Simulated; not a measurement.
BiTe (6 atoms in the cell, total charge +10), run with an electronic-structure code.

```
crystal:
  lattice:
    - [0.0, 3.2511941624, -3.2511941624]
    - [6.5023883247, 0.0, 0.0]
    - [-3.2511941624, -6.5023883247, -3.2511941624]
  atoms:
    - { symbol: Bi, position: [0.3333333333, 0.3333333333, 0.6666666667] }
    - { symbol: Bi, position: [0.6666666667, 0.6666666667, 0.3333333333] }
    - { symbol: Bi, position: [1.0, 1.0, 0.0] }
    - { symbol: Te, position: [0.0, 0.5, 0.0] }
    - { symbol: Te, position: [0.3333333333, 0.8333333333, 0.6666666667] }
    - { symbol: Te, position: [0.6666666667, 0.1666666667, 0.3333333333] }
basis:
  ecutwfc: 420
kpoints:
  mp_grid: { grid: [8, 8, 8] }
hamiltonian:
  xc: pbe
scf:
  occupations: { method: gaussian, width: 0.1 }
  max_iter: 50
output:
  forces: true
  eigenvalues: true
  stress: true
total_charge: 10
```

Launched with:
```bash
dft run input.yaml --threads 1 --pin off --max-ram 2560MiB --backend cpu --events-out ev --progress --plain --runs-dir out
```

> Will this run converge, and how?

Converged, in 9 iterations. The residual falls at every step. The input holds a fault (a charge that the system can't hold). The SCF closed all the same, which doesn't make the results meaningful for the real system.

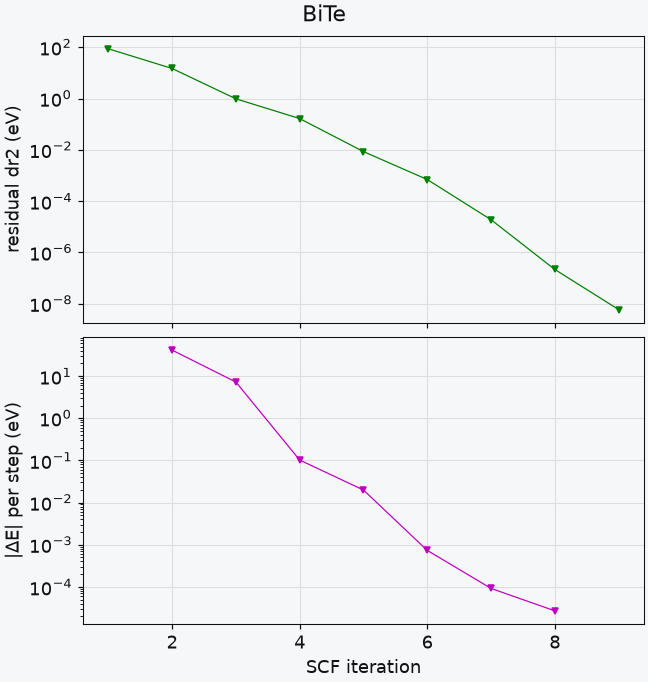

SCF iterations of a calculation: density residual dr2, step-to-step change of the Harris–Foulkes energy. Energy differences below 3 × 10⁻⁶ eV aren't drawn. The starting density is a sum of atomic densities corrected by a trained network.

Timing: the run behind this (6 atoms in its input) took 70 s of wall time on one thread of Arm Neoverse V1, with a peak memory of 0.86 GiB. The host was shared with other jobs. The program was a development build.
